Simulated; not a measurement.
# Ag3SI (R3): reference runs

Reference runs on Ag3SI: the cell as given and a disturbed copy.

All numbers are computed with an electronic-structure code; they aren't measurements. Logs are shortened: lines on timing, memory, paths and dates and some standing lists are left out, and cuts for length are marked.

**1. The structure**

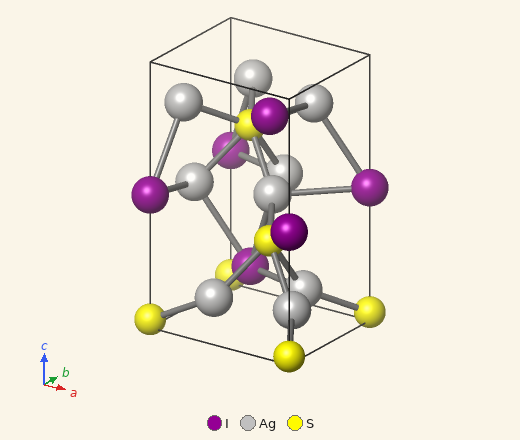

The structure, seen slightly off an axis (iodine purple, silver light grey, sulfur yellow).

**2. Single point, PBE**

input.yaml reads:

```yaml
crystal:
  lattice:
    - [3.4416866939, 1.9870587392, 2.8101254182]
    - [-3.4416866939, 1.9870587392, 2.8101254182]
    - [0.0, -3.9741174784, 2.8101254182]
  atoms:
    - { symbol: I, position: [0.5, 0.5, 0.5] }
    - { symbol: Ag, position: [0.8895, 0.0175, 0.53] }
    - { symbol: Ag, position: [0.0175, 0.53, 0.8895] }
    - { symbol: Ag, position: [0.53, 0.8895, 0.0175] }
    - { symbol: S, position: [0.0319, 0.0319, 0.0319] }
hamiltonian:
  xc: pbe
  pseudopotentials: { kind: paw }
kpoints:
  mp_grid: { grid: [6, 6, 6] }
scf:
  occupations: { method: fermi_dirac, width: 0.05 }
output:
  forces: true
  stress: true
  eigenvalues: true
  write_density: true
  write_potential: true
  elf: true
  volumetric_format: npy
```

Potentials or basis: built-in PAW.

Launch:

```bash
$ dft run input.yaml --threads 2 --pin off --max-ram 5120MiB --backend cpu --events-out ev --progress --plain --runs-dir out
```

Output:

```text
Warning: RAYON_NUM_THREADS=2 ignored (pool sized by the plan → 2); use --threads N
Engine: dft, x86_64-unknown-linux-gnu
Pseudopotentials: kind: paw
Pseudopotential: I, paw, valence charge 17, recommended cutoff 420 eV (normal), I.paw
Pseudopotential: Ag, paw, valence charge 19, recommended cutoff 420 eV (normal), Ag.paw
Pseudopotential: S, paw, valence charge 6, recommended cutoff 420 eV (normal), S.paw
Functional definition: PBE
  parameter kappa = 0.804
  parameter beta = 0.06672455060314922
  exchange = pbe_x(kappa = kappa, mu = beta*pi^2/3)
  correlation = pbe_c(beta = beta)
Crystal: 5 atoms, lattice volume = 115.308 Å³
Basis set: ecut = 420 eV, 2301 PW (Γ), exchange–correlation on 72×72×72 points (8 copies of the dense FFT grid, shifted against one another)
Bands: 48, of which v1, the nominal top of the filled ones, is band 40 counted from 1 (39 counted from 0)
Symmetry: 3 space group operations
Space group: R3 (ITA 146), of the structure as read, at distance tolerance 4.9e-5 Å
k-points: 40 of 216 (time reversal used)
Non-local potential: I, projectors of the file, l = 0: 2, l = 1: 2, l = 2: 2, l = 3: 2
Non-local potential: Ag, projectors of the file, l = 0: 3, l = 1: 2, l = 2: 2, l = 3: 1
Non-local potential: S, projectors of the file, l = 0: 2, l = 1: 2, l = 2: 2
PAW form: soft (Blöchl's): semilocal exchange-correlation on the pseudo side does not see the compensation charge
PAW one-centre angular grid: I, 590 points (default); XC on 64 Gauss nodes
PAW one-centre angular grid: Ag, 590 points (default); XC on 64 Gauss nodes
PAW one-centre angular grid: S, 110 points (default); XC on 64 Gauss nodes
Initial density: superposition of atomic densities (neutral atoms: chi_scale 0, normalization atom), corrected by the library's trained network
Initial wavefunctions: pseudopotential atomic-orbital guess
Functional: x = pbe(κ = 0.804, μ = 0.2195149727645171), c = pbe(β = 0.06672455060314922)
SCF iter   1: F=—  HF=-31187.027377 eV  |F-HF|=—  |Δ(HF+E_count)|=         —  Δρ=1.44e-3  dr2=2.98e-3  ethr=1.77e-3  ⟨swp⟩=7.8  Hψ=7803  notcnv=0  defer=18
preconditioner: auto → Resta (q_TF=auto, 2.567 Å⁻¹)  ε∞=7.4  [insulator: Δε(μ)=0.628 eV  Ē_g=9.270 eV  σ=0.050 eV  W_gap=0.99  n_scr=26 (ndim 8)  ℏωp=23.5 eV  f_vac=0.040  D(μ)=0.00/eV (n_scr^D=0)  ε∞_Penn≈7.4]
SCF iter   2: F=—  HF=-31187.027604 eV  |F-HF|=—  |Δ(HF+E_count)|=   2.27e-4  Δρ=7.44e-4  dr2=6.63e-4  ethr=3.73e-6  ⟨swp⟩=2.5  Hψ=3705  notcnv=0  defer=45
SCF iter   3: F=—  HF=-31187.027684 eV  |F-HF|=—  |Δ(HF+E_count)|=   7.95e-5  Δρ=1.89e-4  dr2=4.44e-5  ethr=8.28e-7  ⟨swp⟩=2.0  Hψ=2678  notcnv=0  defer=45
SCF iter   4: F=—  HF=-31187.027757 eV  |F-HF|=—  |Δ(HF+E_count)|=   7.33e-5  Δρ=7.34e-5  dr2=6.97e-6  ethr=5.55e-8  ⟨swp⟩=2.0  Hψ=2735  notcnv=0  defer=45
SCF iter   5: F=—  HF=-31187.027757 eV  |F-HF|=—  |Δ(HF+E_count)|=   4.24e-7  Δρ=3.00e-5  dr2=9.31e-7  ethr=8.71e-9  ⟨swp⟩=2.2  Hψ=3182  notcnv=0  defer=45
SCF iter   6: F=—  HF=-31187.027757 eV  |F-HF|=—  |Δ(HF+E_count)|=   3.51e-7  Δρ=9.35e-6  dr2=1.30e-7  ethr=1.16e-9  ⟨swp⟩=2.0  Hψ=2703  notcnv=0  defer=45
SCF iter   7: F=-31187.027757 eV  HF=-31187.027757 eV  |F-HF|=1.30e-8  |Δ(HF+E_count)|=   1.09e-7  Δρ=2.71e-6  dr2=1.17e-8  ethr=1.25e-10  ⟨swp⟩=14.0  Hψ=12612  notcnv=0
SCF 1 converged in 7 iterations: F = -31187.027757 eV  dr2 = 1.17e-8
SCF converged after 7 iterations
Free energy (F): -31187.027757 eV
Harris-Foulkes:  -31187.027757 eV  (|F-HF|=1.30e-8)
Internal energy: -31187.027689 eV  (E = F + TS)
E sigma→0 (E₀):  -31187.027723 eV
Entropy (-TS):   -0.000068 eV (-0.014 meV/atom)
Fermi energy:    10.698151 eV
--- Per-component energies (eV) ---
  E_band       = -1324.585355
  E_kinetic    = 1880.089243
  E_local      = -10652.461409  (includes V_loc(G=0)·N_el)
  E_nonlocal   = 183.033395
  E_hartree    = 4922.590762
  E_xc         = -777.535457
  E_vxc        = -917.672359  (∫ρ·V_xc dr)
  E_paw        = -17127.181132  (= ΣΔE_a)
  E_vpaw       = -1662.759881  (= ΣTr[D̂ρ^β])
  E_aug_tail   = 0.000940  (compensation charges beyond the density's cutoff)
  E_ewald      = -9615.564032
  E_smearing   = -0.000068  (= −TS)
  E_closure    = -0.000000  (closes the sum)
  Σ components = -31187.027757   (vs F -31187.027757, Δ=0.00e0)
--- Forces (eV/Å), atoms counted from 1 ---
  atom   1  I     -0.00000000     0.00000000    -0.18376436
  atom   2  Ag    -0.05983365     0.05843438    -0.06208278
  atom   3  Ag     0.08052248     0.02260027    -0.06208278
  atom   4  Ag    -0.02068883    -0.08103465    -0.06208278
  atom   5  S      0.00000000    -0.00000000     0.37001695
  max |Σ_I F_I| component: 4.26e-6 eV/Å
--- Stress (GPa, compression-positive) ---
        2.572105       0.000000      -0.000000
       -0.000000       2.572105       0.000000
       -0.000000       0.000000       3.012975
  P = ⅓ Tr σ = 2.7191 GPa (27.191 kbar)
--- Band table (eV; the first three rows and the last of 40) ---
  k-point 0: bands = ["-80.4786", "-80.4748", "-80.4748", "-44.0248", "-44.0146", "-44.0146", "-43.9755", "-43.9755", "-43.9718", "-43.9662", "-43.9662", "-43.9608", "-34.3832", "-34.3832", "-34.3794", "-34.3794", "-34.3790", "-2.7615", "-1.9758", "5.7694", "5.7694", "5.8138", "6.2645", "6.3188", "6.3188", "6.6199", "6.6199", "6.6659", "7.0866", "7.0866", "7.2508", "7.5040", "7.5040", "7.6260", "7.9309", "7.9309", "8.0968", "9.7358", "9.8537", "9.8537", "10.9308", "12.5935", "12.5935", "17.5342", "17.7736", "17.7736", "18.2628", "18.2628"]
  k-point 1: bands = ["-80.4785", "-80.4751", "-80.4746", "-44.0261", "-44.0163", "-44.0108", "-43.9779", "-43.9746", "-43.9725", "-43.9660", "-43.9653", "-43.9605", "-34.3832", "-34.3832", "-34.3794", "-34.3794", "-34.3790", "-2.6949", "-1.9871", "5.4226", "5.7250", "6.0030", "6.1286", "6.2282", "6.3879", "6.5105", "6.6200", "6.7196", "6.9517", "7.1213", "7.2832", "7.4307", "7.5212", "7.5757", "7.9437", "8.0991", "8.2752", "9.3937", "9.7318", "9.8705", "11.6545", "12.7136", "13.2081", "16.5864", "17.1455", "17.3576", "17.8461", "18.3562"]
  k-point 2: bands = ["-80.4782", "-80.4755", "-80.4745", "-44.0280", "-44.0166", "-44.0065", "-43.9813", "-43.9745", "-43.9733", "-43.9658", "-43.9645", "-43.9596", "-34.3832", "-34.3832", "-34.3794", "-34.3794", "-34.3790", "-2.5357", "-2.0335", "5.0705", "5.6019", "5.8340", "5.9904", "6.0797", "6.2933", "6.5006", "6.7197", "6.8715", "6.9089", "7.1304", "7.2364", "7.3956", "7.5112", "7.5993", "7.9230", "8.3223", "8.6387", "9.1204", "9.5270", "9.8146", "12.8226", "13.1260", "14.2901", "15.2728", "16.5773", "16.7218", "17.3245", "17.6226"]
  k-point 39: bands = ["-80.4767", "-80.4758", "-80.4758", "-44.0373", "-44.0023", "-44.0023", "-43.9901", "-43.9792", "-43.9792", "-43.9603", "-43.9603", "-43.9595", "-34.3832", "-34.3832", "-34.3794", "-34.3794", "-34.3791", "-2.0703", "-1.9705", "4.7143", "4.8459", "4.8459", "6.4016", "6.4016", "6.4749", "6.8465", "6.8465", "6.9386", "7.0854", "7.0854", "7.1870", "7.2984", "7.2984", "7.4607", "7.6058", "7.6058", "7.7659", "8.9841", "9.0574", "9.0574", "14.5198", "15.0277", "15.0277", "16.8551", "16.8551", "16.9525", "17.7305", "20.1516"]
```

Wall time 15 s (2 threads of Intel Xeon at 2.70GHz, shared host); peak memory 0.5 GiB.

What came out:

```
Free energy            : -31187.0278 eV
Pressure               : 2.7 GPa
Largest force          : 0.370 eV/Å
Band gap on the k mesh : 0.63 eV, indirect (least direct gap 1.08 eV)
```

Forces on the atoms (eV/Å):
```
I    0.000  0.000 -0.184
Ag  -0.060  0.058 -0.062
Ag   0.081  0.023 -0.062
Ag  -0.021 -0.081 -0.062
S    0.000  0.000  0.370
```

The maps below are laid out on the conventional cell.

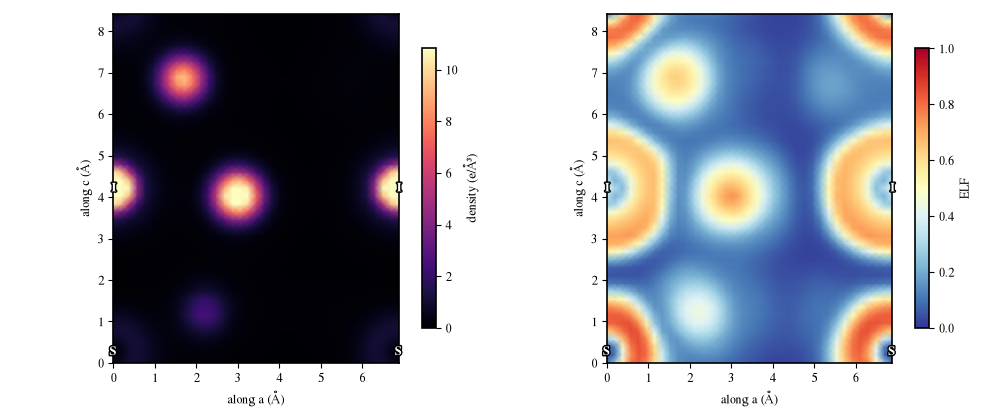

Density (left) and ELF (right) in the ac plane at y = 0.000 (fractional), which holds I and S. Only atoms in the plane are labelled; the density scale stops at 10.82 e/Å³. Both are smooth PAW fields of the valence electrons: close to the nuclei they are not physical.

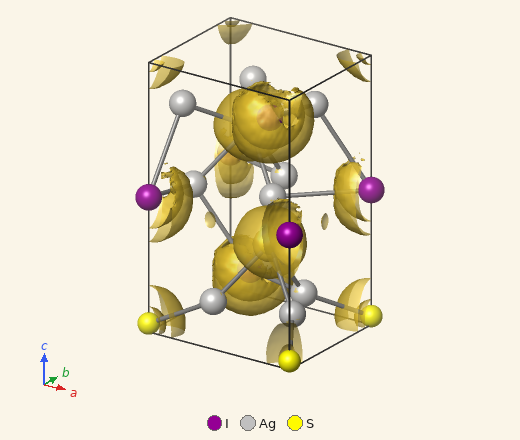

Surface of ELF = 0.67, just under the lower of the main maxima, in one cell; it is cut at the cell's faces.

ELF peaks at 0.86 in the shell around S, 0.8 Å from S; 0.73 beside I, off the lines to its neighbours, 1.3 Å from I; 0.67 on the I–Ag line, 1.2 Å from I.

Caveat: spin-orbit coupling is left out, which moves the levels of the heavy elements.

**3. Single point, PBE (atoms moved at random, drawn with an rms of 0.05 Å)**

input.yaml reads:

```yaml
crystal:
  lattice:
    - [3.4416866939, 1.9870587392, 2.8101254182]
    - [-3.4416866939, 1.9870587392, 2.8101254182]
    - [0.0, -3.9741174784, 2.8101254182]
  atoms:
    - { symbol: I, position: [0.507019, 0.500517, 0.494999] }
    - { symbol: Ag, position: [0.879612, 0.008563, 0.533737] }
    - { symbol: Ag, position: [0.018056, 0.531831, 0.888474] }
    - { symbol: Ag, position: [0.531486, 0.882878, 0.009648] }
    - { symbol: S, position: [0.040868, 0.033256, 0.032817] }
hamiltonian:
  xc: pbe
  pseudopotentials: { kind: paw }
kpoints:
  mp_grid: { grid: [6, 6, 6] }
scf:
  occupations: { method: fermi_dirac, width: 0.05 }
output:
  forces: true
  stress: true
  eigenvalues: true
```

Potentials or basis: built-in PAW.

Launch:

```bash
$ dft run input.yaml --threads 2 --pin off --max-ram 5120MiB --backend cpu --events-out ev --progress --plain --runs-dir out
```

It took 35 s on 2 threads of Intel Xeon at 2.70GHz, shared host; peak memory 0.69 GiB.

The run converged. Its results:

| Item | Value |
| --- | --- |
| Free energy | -31187.0271 eV |
| Pressure | 2.6 GPa |
| Largest force | 0.368 eV/Å |
| Band gap on the k mesh | 0.60 eV, indirect (least direct gap 0.98 eV) |

Forces on the atoms (eV/Å):
```
I    0.012 -0.047 -0.247
Ag  -0.040  0.219 -0.046
Ag   0.157 -0.015 -0.075
Ag   0.029 -0.054  0.052
S   -0.159 -0.103  0.316
```

Stress tensor (GPa, compression positive):
```
 2.64 -0.04  0.07
-0.04  2.33  0.04
 0.07  0.04  2.96
```

Levels at points of the mesh, in eV from the valence-band top:
| k point | band 37 | band 38 | band 39 | band 40 | band 41 | band 42 | band 43 | band 44 |
| --- | --- | --- | --- | --- | --- | --- | --- | --- |
| (0.00, 0.00, 0.00) | -2.22 | -0.48 | -0.41 | -0.39 | 0.60 | 2.24 | 2.35 | 7.08 |
| (0.00, 0.00, -0.50) | -1.44 | -1.29 | -0.93 | -0.56 | 3.18 | 3.52 | 3.70 | 4.33 |
| (0.00, -0.50, 0.00) | -1.44 | -1.32 | -0.95 | -0.50 | 3.20 | 3.54 | 3.82 | 4.39 |
| (0.00, -0.50, -0.50) | -1.08 | -0.73 | -0.45 | -0.07 | 1.88 | 2.34 | 4.69 | 5.02 |
| (-0.50, 0.00, 0.00) | -1.41 | -1.29 | -0.91 | -0.48 | 3.20 | 3.50 | 3.71 | 4.32 |
| (-0.50, 0.00, -0.50) | -1.14 | -0.72 | -0.42 | -0.15 | 1.86 | 2.24 | 4.73 | 5.01 |
| (-0.50, -0.50, 0.00) | -1.01 | -0.66 | -0.38 | -0.04 | 1.90 | 2.20 | 4.61 | 4.91 |
| (-0.50, -0.50, -0.50) | -2.53 | -1.42 | -1.30 | -1.28 | 4.13 | 4.69 | 4.72 | 6.53 |

Caveat: spin-orbit coupling is left out, which moves the levels of the heavy elements.
